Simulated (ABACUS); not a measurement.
Band-structure run of InP

- system: InP (F-43m, 2 atoms in the cell)
- method: Kohn-Sham DFT of a periodic cell, HCTH407, unnamed-code NC PBE, no spin polarisation (ABACUS 3.10.1)

The structure derives from an entry of the Crystallography Open Database. It belongs to a series of runs on one base structure; here: bands on the converged density.

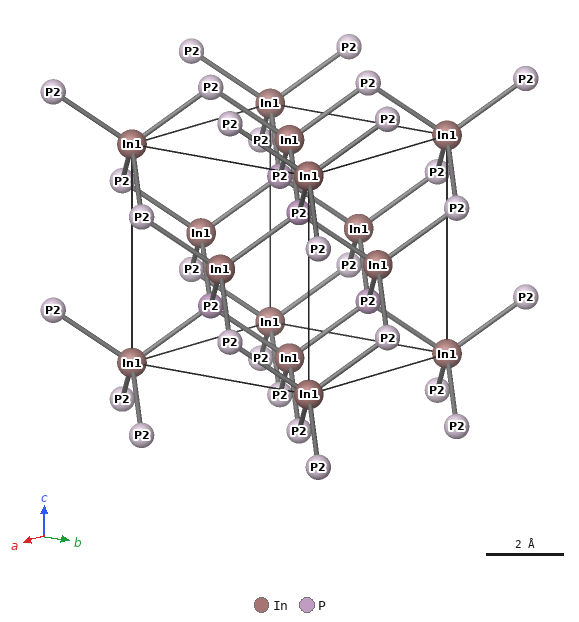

*The structure as given in the input (ball-and-stick view of the cell 4 times as large as that of the calculation, set on its symmetry axes, seen at an oblique angle; neighbours outside the cell are drawn fainter; atoms are numbered from 1 in the order of the input).*

Near neighbours in the crystal (not all of them lie inside the picture): In has 4 P at 2.54 Å; P has 4 In at 2.54 Å.

Results in brief:

- outcome: converged
- space group (tolerance 0.01 Å): F-43m (216)
- electrons treated: 18
- Fermi energy of the self-consistent step: 7.534 eV
- gap on the band path: 1.04 eV
- hardware: 4 threads of Intel Xeon (Sapphire Rapids), 16 GiB of memory available, shared host
- wall time: 13 s (CPU time 50 s)
- peak memory: 0.44 GiB

The input:
```
INPUT_PARAMETERS
suffix              InP
calculation         nscf
basis_type          pw
pseudo_dir          ./
symmetry            -1
dft_functional      GGA_XC_HCTH_407
ecutwfc             71.0
pseudo_rcut         10
nspin               1
nbands              19
ks_solver           dav
smearing_method     fd
smearing_sigma      0.00367493
scf_thr             1e-08
scf_nmax            100
mixing_type         broyden
mixing_beta         0.7
init_chg            file
pw_diag_thr         1e-07
out_band            1
kpar                4
```

File STRU:
```
ATOMIC_SPECIES
In 114.8180 In.upf
P 30.9738 P.upf

LATTICE_CONSTANT
1.8897261246

LATTICE_VECTORS
0.0000000000 2.9305000000 2.9305000000
2.9305000000 0.0000000000 2.9305000000
2.9305000000 2.9305000000 0.0000000000

ATOMIC_POSITIONS
Direct

In
0.0
1
0.0000000000 0.0000000000 0.0000000000 1 1 1

P
0.0
1
0.2500000000 0.2500000000 0.2500000000 1 1 1
```

File KPT:
```
K_POINTS
12
Line
0.00000000 0.00000000 0.00000000 10 // G
0.50000000 0.00000000 0.50000000 10 // X
0.50000000 0.25000000 0.75000000 10 // W
0.37500000 0.37500000 0.75000000 10 // K
0.00000000 0.00000000 0.00000000 10 // G
0.50000000 0.50000000 0.50000000 10 // L
0.62500000 0.25000000 0.62500000 10 // U
0.50000000 0.25000000 0.75000000 10 // W
0.50000000 0.50000000 0.50000000 10 // L
0.37500000 0.37500000 0.75000000 1 // K
0.62500000 0.25000000 0.62500000 10 // U
0.50000000 0.00000000 0.50000000 1 // X
```

Run as:
```bash
OMP_NUM_THREADS=1 mpirun -np 4 abacus > log
```

Output:
```
ABACUS v3.10.1

               Atomic-orbital Based Ab-initio Computation at UStc

 ------------------------------------------------------------------------------------

 READING GENERAL INFORMATION
                           global_out_dir = OUT.InP/
                           global_in_card = INPUT
                               pseudo_dir = ./
                              orbital_dir =
                                    DSIZE = 4
                                    GSIZE = 1

 READING UNITCELL INFORMATION
                                    ntype = 2
                  lattice constant (Bohr) = 1.88973
              lattice constant (Angstrom) = 1

 READING ATOM TYPE 1
                               atom label = In
                      L=0, number of zeta = 1
                      L=1, number of zeta = 1
                      L=2, number of zeta = 1
             number of atom for this type = 1

 READING ATOM TYPE 2
                               atom label = P
                      L=0, number of zeta = 1
                      L=1, number of zeta = 1
                      L=2, number of zeta = 1
             number of atom for this type = 1

                        TOTAL ATOM NUMBER = 2
DIRECT COORDINATES
    atom                   x                   y                   z     mag                  vx                  vy                  vz
taud_In1            0.0000000000        0.0000000000        0.0000000000  0.0000        0.0000000000        0.0000000000        0.0000000000
taud_P1            0.2500000000        0.2500000000        0.2500000000  0.0000        0.0000000000        0.0000000000        0.0000000000

                          Volume (Bohr^3) = 339.666
                             Volume (A^3) = 50.3332

 Lattice vectors: (Cartesian coordinate: in unit of a_0)
                   +0             +2.9305             +2.9305
              +2.9305                  +0             +2.9305
              +2.9305             +2.9305                  +0
 Reciprocal vectors: (Cartesian coordinate: in unit of 2 pi/a_0)
            -0.170619           +0.170619           +0.170619
            +0.170619           -0.170619           +0.170619
            +0.170619           +0.170619           -0.170619
 The esolver type has been set to : ksdft_pw

                PAO radial cut off (Bohr) = 10

 Read in pseudopotential file is In.upf
                     pseudopotential type = NC
          exchange-correlation functional = PBE
                 nonlocal core correction = 1
                        valence electrons = 13
                                     lmax = 3
                           number of zeta = 3
                     number of projectors = 7
                           L of projector = 0
                           L of projector = 0
                           L of projector = 1
                           L of projector = 1
                           L of projector = 2
                           L of projector = 2
                           L of projector = 3
 XC functional updated to : GGA_XC_HCTH_407
          exchange-correlation functional = GGA_XC_HCTH_407
                PAO radial cut off (Bohr) = 10

 Read in pseudopotential file is P.upf
                     pseudopotential type = NC
          exchange-correlation functional = PBE
                 nonlocal core correction = 1
                        valence electrons = 5
                                     lmax = 2
                           number of zeta = 2
                     number of projectors = 6
                           L of projector = 0
                           L of projector = 0
                           L of projector = 1
                           L of projector = 1
                           L of projector = 2
                           L of projector = 2
 XC functional updated to : GGA_XC_HCTH_407
          exchange-correlation functional = GGA_XC_HCTH_407
     initial pseudo atomic orbital number = 13

 SETUP THE ELECTRONS NUMBER
            electron number of element In = 13
      total electron number of element In = 13
             electron number of element P = 5
       total electron number of element P = 5
            AUTOSET number of electrons:  = 18
                           occupied bands = 9
                                   NBANDS = 19
                                   NLOCAL = 18

%%%%%%%%%%%%%%%%%%%%%%%%%%%%%%%%%%%%%%%%%%%%%%%%%%%%%%%%%%%%%%%%%%%%%%%%%%%%%%%%%%%%%%%%%%%%%%%%%%%%%%%%%%
 Warning: the number of valence electrons in pseudopotential > 3 for In: [Kr] 4d10 5s2 5p1
 Pseudopotentials with additional electrons can yield (more) accurate outcomes, but may be less efficient.
 If you're confident that your chosen pseudopotential is appropriate, you can safely ignore this warning.
%%%%%%%%%%%%%%%%%%%%%%%%%%%%%%%%%%%%%%%%%%%%%%%%%%%%%%%%%%%%%%%%%%%%%%%%%%%%%%%%%%%%%%%%%%%%%%%%%%%%%%%%%%

 SETUP THE PLANE WAVE BASIS
 energy cutoff for charge/potential (unit:Ry) = 284
            fft grid for charge/potential = [ 45, 45, 45 ]
                        fft grid division = [ 1, 1, 1 ]
        big fft grid for charge/potential = [ 45, 45, 45 ]
                                     nbxx = 91125
                                     nrxx = 91125

 SETUP PLANE WAVES FOR CHARGE/POTENTIAL
                    number of plane waves = 27317
                         number of sticks = 1189

 PARALLEL PW FOR CHARGE/POTENTIAL
     PROC   COLUMNS(POT)             PW
        1           1189          27317
 --------------- sum -------------------
        1           1189          27317
                            number of |g| = 296
                                  max |g| = 25.5012
                                  min |g| = 0

----------- Double Check Mixing Parameters Begin ------------
mixing_type: broyden
mixing_beta: 0.7
mixing_gg0: 1
mixing_gg0_min: 0.1
mixing_ndim: 8
----------- Double Check Mixing Parameters End ------------

 SETUP K-POINTS
                                    nspin = 1
                                   nkstot = 102
K-POINTS DIRECT COORDINATES
 KPOINTS    DIRECT_X    DIRECT_Y    DIRECT_Z  WEIGHT
       1  0.00000000  0.00000000  0.00000000  1.0000
       2  0.05000000  0.00000000  0.05000000  1.0000
       3  0.10000000  0.00000000  0.10000000  1.0000
       4  0.15000000  0.00000000  0.15000000  1.0000
       5  0.20000000  0.00000000  0.20000000  1.0000
       6  0.25000000  0.00000000  0.25000000  1.0000
       7  0.30000000  0.00000000  0.30000000  1.0000
       8  0.35000000  0.00000000  0.35000000  1.0000
       9  0.40000000  0.00000000  0.40000000  1.0000
      10  0.45000000  0.00000000  0.45000000  1.0000
      11  0.50000000  0.00000000  0.50000000  1.0000
      12  0.50000000  0.02500000  0.52500000  1.0000
      13  0.50000000  0.05000000  0.55000000  1.0000
      14  0.50000000  0.07500000  0.57500000  1.0000
      15  0.50000000  0.10000000  0.60000000  1.0000
      16  0.50000000  0.12500000  0.62500000  1.0000
      17  0.50000000  0.15000000  0.65000000  1.0000
      18  0.50000000  0.17500000  0.67500000  1.0000
      19  0.50000000  0.20000000  0.70000000  1.0000
      20  0.50000000  0.22500000  0.72500000  1.0000
      21  0.50000000  0.25000000  0.75000000  1.0000
      22  0.48750000  0.26250000  0.75000000  1.0000
      23  0.47500000  0.27500000  0.75000000  1.0000
      24  0.46250000  0.28750000  0.75000000  1.0000
      25  0.45000000  0.30000000  0.75000000  1.0000
      26  0.43750000  0.31250000  0.75000000  1.0000
      27  0.42500000  0.32500000  0.75000000  1.0000
      28  0.41250000  0.33750000  0.75000000  1.0000
      29  0.40000000  0.35000000  0.75000000  1.0000
      30  0.38750000  0.36250000  0.75000000  1.0000
[... 72 further k points ...]

           k-point number in this process = 26
       minimum distributed K point number = 25

[... K-POINTS CARTESIAN COORDINATES: 26 rows ...]

[... K-POINTS DIRECT COORDINATES: 26 rows ...]

 SETUP PLANE WAVES FOR WAVE FUNCTIONS
     energy cutoff for wavefunc (unit:Ry) = 71
              fft grid for wave functions = [ 45, 45, 45 ]
                    number of plane waves = 4279
                         number of sticks = 349

 PARALLEL PW FOR WAVE FUNCTIONS
     PROC   COLUMNS(POT)             PW
        1            349           4279
 --------------- sum -------------------
        1            349           4279

 SETUP NONLOCAL PSEUDOPOTENTIALS IN PLANE WAVE BASIS
 In non-local projectors:
 projector 1 L=0
 projector 2 L=0
 projector 3 L=1
 projector 4 L=1
 projector 5 L=2
 projector 6 L=2
 projector 7 L=3
 P non-local projectors:
 projector 1 L=0
 projector 2 L=0
 projector 3 L=1
 projector 4 L=1
 projector 5 L=2
 projector 6 L=2
      TOTAL NUMBER OF NONLOCAL PROJECTORS = 43

 Init Non-Local PseudoPotential table :
 Init Non-Local-Pseudopotential done.

                                     npwx = 3479

 Make real space PAO into reciprocal space.
       max mesh points in Pseudopotential = 1001
     dq(describe PAO in reciprocal space) = 0.01
                                    max q = 1015

 number of pseudo atomic orbitals for In is 3
WARNING: norm of atomic wavefunction # 2 of atomic type In is 0.999992, renormalized
WARNING: norm of atomic wavefunction # 3 of atomic type In is 0.998055, renormalized

 number of pseudo atomic orbitals for P is 2
WARNING: norm of atomic wavefunction # 2 of atomic type P is 0.999977, renormalized

 -------------------------------------------
 NONSELF-CONSISTENT
 -------------------------------------------
                                 init_chg = file
 try to read charge from file
 Read in the charge density: OUT.InP//InP-CHARGE-DENSITY.restart

 PW ALGORITHM --------------- ION=   1  ELEC=   1--------------------------------
 k(1/102) Iter steps (avg)=13 threshold=1e-07
 k(2/102) Iter steps (avg)=13 threshold=1e-07
 k(3/102) Iter steps (avg)=12 threshold=1e-07
 k(4/102) Iter steps (avg)=12 threshold=1e-07
 k(5/102) Iter steps (avg)=14 threshold=1e-07
 k(6/102) Iter steps (avg)=18 threshold=1e-07
 k(7/102) Iter steps (avg)=22 threshold=1e-07
 k(8/102) Iter steps (avg)=27 threshold=1e-07
 k(9/102) Iter steps (avg)=21 threshold=1e-07
 k(10/102) Iter steps (avg)=21 threshold=1e-07
 k(11/102) Iter steps (avg)=29 threshold=1e-07
 k(12/102) Iter steps (avg)=19 threshold=1e-07
 k(13/102) Iter steps (avg)=17 threshold=1e-07
 k(14/102) Iter steps (avg)=18 threshold=1e-07
 k(15/102) Iter steps (avg)=18 threshold=1e-07
 k(16/102) Iter steps (avg)=19 threshold=1e-07
 k(17/102) Iter steps (avg)=16 threshold=1e-07
 k(18/102) Iter steps (avg)=15 threshold=1e-07
 k(19/102) Iter steps (avg)=19 threshold=1e-07
 k(20/102) Iter steps (avg)=15 threshold=1e-07
 k(21/102) Iter steps (avg)=19 threshold=1e-07
 k(22/102) Iter steps (avg)=22 threshold=1e-07
 k(23/102) Iter steps (avg)=19 threshold=1e-07
 k(24/102) Iter steps (avg)=24 threshold=1e-07
 k(25/102) Iter steps (avg)=23 threshold=1e-07
 k(26/102) Iter steps (avg)=24 threshold=1e-07
[... levels at 26 k points of this process ...]

 Density error is 0.00000000000
                          Error Threshold = 1.00000000000e-07
----------------------------------------------------------
     Energy           Rydberg                 eV
----------------------------------------------------------
 E_KohnSham     -148.4333922714      -2019.5399083600
 E_KS(sigma->0) -148.4333921668      -2019.5399069377
 E_Harris       -148.4333922714      -2019.5399083600
 E_band         -4.1935807333        -57.0565929962
 E_one_elec     -50.0571739770       -681.0627918644
 E_Hartree      37.4412201306        509.4139338486
 E_xc           -46.0970340180       -627.1823235441
 E_Ewald        -89.7204041980       -1220.7087239554
 E_entropy(-TS) -0.0000002091        -0.0000028447
 E_descf        0.0000000000         0.0000000000
 E_exx          0.0000000000         0.0000000000
 E_Fermi        0.5544168593         7.5432283540
----------------------------------------------------------

 charge density convergence is achieved
 final etot is -2019.5399084 eV
 EFERMI = 7.5432283540 eV

 STATE ENERGY(eV) AND OCCUPATIONS    NSPIN == 1
 1/26 kpoint (Cartesian) = 0.0000 0.0000 0.0000 (3479 pws)
       1       -7.73709      0.0196078
       2       -7.73709      0.0196078
       3       -7.73709      0.0196078
       4       -7.60528      0.0196078
       5       -7.60528      0.0196078
       6       -4.40216      0.0196078
       7        6.98574      0.0196076
       8        6.98574      0.0196076
       9        6.98574      0.0196076
      10        8.02723    1.22587e-06
      11        11.3120    3.61107e-35
      12        11.3120    3.61107e-35
      13        11.3120    3.61106e-35
      14        16.3788    3.52907e-79
      15        16.5294    1.73621e-80
      16        16.5294    1.73621e-80
      17        18.7637        0.00000
      18        18.7637        0.00000
      19        18.7637        0.00000

 2/26 kpoint (Cartesian) = 0.0000 0.017062 0.0000 (3463 pws)
       1       -7.74152      0.0196078
       2       -7.73492      0.0196078
       3       -7.73492      0.0196078
       4       -7.60606      0.0196078
       5       -7.60452      0.0196078
       6       -4.36541      0.0196078
       7        6.58687      0.0196078
       8        6.89678      0.0196078
       9        6.89678      0.0196078
      10        8.41769    4.97667e-10
      11        11.2078    2.90222e-34
      12        11.4367    2.98118e-36
      13        11.4367    2.98117e-36
      14        16.1878    1.61081e-77
      15        16.5519    1.10668e-80
      16        16.5746    7.03232e-81
      17        18.8455        0.00000
      18        18.8455        0.00000
      19        18.9938        0.00000

 3/26 kpoint (Cartesian) = 0.0000 0.034124 0.0000 (3435 pws)
       1       -7.75408      0.0196078
       2       -7.72860      0.0196078
       3       -7.72860      0.0196078
       4       -7.60844      0.0196078
       5       -7.60232      0.0196078
       6       -4.25630      0.0196078
       7        5.90691      0.0196078
       8        6.66067      0.0196078
       9        6.66067      0.0196078
      10        9.05792    1.36767e-15
      11        10.9432    5.76635e-32
      12        11.7804    3.08299e-39
      13        11.7804    3.08299e-39
      14        15.5050    1.37297e-71
      15        16.6188    2.90378e-81
      16        17.1103    1.56136e-85
      17        19.0899        0.00000
      18        19.0899        0.00000
      19        19.4153        0.00000

 4/26 kpoint (Cartesian) = 0.0000 0.051186 0.0000 (3459 pws)
       1       -7.77288      0.0196078
       2       -7.71869      0.0196078
       3       -7.71869      0.0196078
       4       -7.61243      0.0196078
       5       -7.59889      0.0196078
       6       -4.07819      0.0196078
       7        5.18859      0.0196078
       8        6.34089      0.0196078
       9        6.34089      0.0196078
      10        9.64920    1.00040e-20
      11        10.6196    3.72554e-29
      12        12.2808    1.38860e-43
      13        12.2808    1.38860e-43
      14        14.8486    6.89340e-66
      15        16.7280    3.27228e-82
      16        17.8857        0.00000
      17        19.4939        0.00000
      18        19.4939        0.00000
      19        19.8566        0.00000

 5/26 kpoint (Cartesian) = 0.0000 0.068248 0.0000 (3451 pws)
       1       -7.79543      0.0196078
       2       -7.70607      0.0196078
       3       -7.70607      0.0196078
       4       -7.61785      0.0196078
       5       -7.59456      0.0196078
       6       -3.83675      0.0196078
       7        4.46911      0.0196078
       8        5.99407      0.0196078
       9        5.99407      0.0196078
      10        9.97091    1.60626e-23
      11        10.4051    2.71948e-27
      12        12.8835    8.08393e-49
      13        12.8835    8.08393e-49
      14        14.4245    3.32808e-62
      15        16.8753    1.71791e-83
      16        18.7983        0.00000
      17        20.0498        0.00000
      18        20.0498        0.00000
      19        20.3559        0.00000

 6/26 kpoint (Cartesian) = 0.0000 0.085310 0.0000 (3479 pws)
       1       -7.81920      0.0196078
       2       -7.69192      0.0196078
       3       -7.69192      0.0196078
       4       -7.62425      0.0196078
       5       -7.58976      0.0196078
       6       -3.54058      0.0196078
       7        3.76281      0.0196078
       8        5.65901      0.0196078
       9        5.65901      0.0196078
      10        9.81565    3.58433e-22
      11        10.4345    1.50946e-27
      12        13.5528    1.24144e-54
      13        13.5528    1.24143e-54
      14        14.3781    8.42536e-62
      15        17.0539    4.82519e-85
      16        19.7334        0.00000
      17        20.7370        0.00000
      18        20.7370        0.00000
      19        20.9917        0.00000

[... levels at 20 further k points ...]

 --------------------------------------------
 !FINAL_ETOT_IS -2019.539908359999 eV
 --------------------------------------------

 Output bands in file: OUT.InP/BANDS_1.dat
```

Standard output:
```
ABACUS v3.10.1

               Atomic-orbital Based Ab-initio Computation at UStc

 dft_functional readin is: GGA_XC_HCTH_407
 dft_functional in pseudopot file is: PBE
 Please make sure this is what you need
 dft_functional readin is: GGA_XC_HCTH_407
 dft_functional in pseudopot file is: PBE
 Please make sure this is what you need

%%%%%%%%%%%%%%%%%%%%%%%%%%%%%%%%%%%%%%%%%%%%%%%%%%%%%%%%%%%%%%%%%%%%%%%%%%%%%%%%%%%%%%%%%%%%%%%%%%%%%%%%%
 Warning: the number of valence electrons in pseudopotential > 3 for In: [Kr] 4d10 5s2 5p1
 Pseudopotentials with additional electrons can yield (more) accurate outcomes, but may be less efficient.
 If you're confident that your chosen pseudopotential is appropriate, you can safely ignore this warning.
%%%%%%%%%%%%%%%%%%%%%%%%%%%%%%%%%%%%%%%%%%%%%%%%%%%%%%%%%%%%%%%%%%%%%%%%%%%%%%%%%%%%%%%%%%%%%%%%%%%%%%%%%

 UNIFORM GRID DIM        : 45 * 45 * 45
 UNIFORM GRID DIM(BIG)   : 45 * 45 * 45
func,idGGA_XC_HCTH_407 164
 ---------------------------------------------------------
 ---------------------------------------------------------
 SPIN    KPOINTS         PROCESSORS  THREADS
 1       102             4           4
 ---------------------------------------------------------
 Use plane wave basis
 ---------------------------------------------------------
 ELEMENT NATOM       XC
 In      1
 P       1
 ---------------------------------------------------------
 Initial plane wave basis and FFT box
 ---------------------------------------------------------
 -------------------------------------------
 NONSELF-CONSISTENT :
 -------------------------------------------
 START CHARGE      : file
 ITER       ETOT/eV          EDIFF/eV         DRHO     TIME/s
 DA1     -2.01953991e+03   0.00000000e+00   0.0000e+00  11.97
```
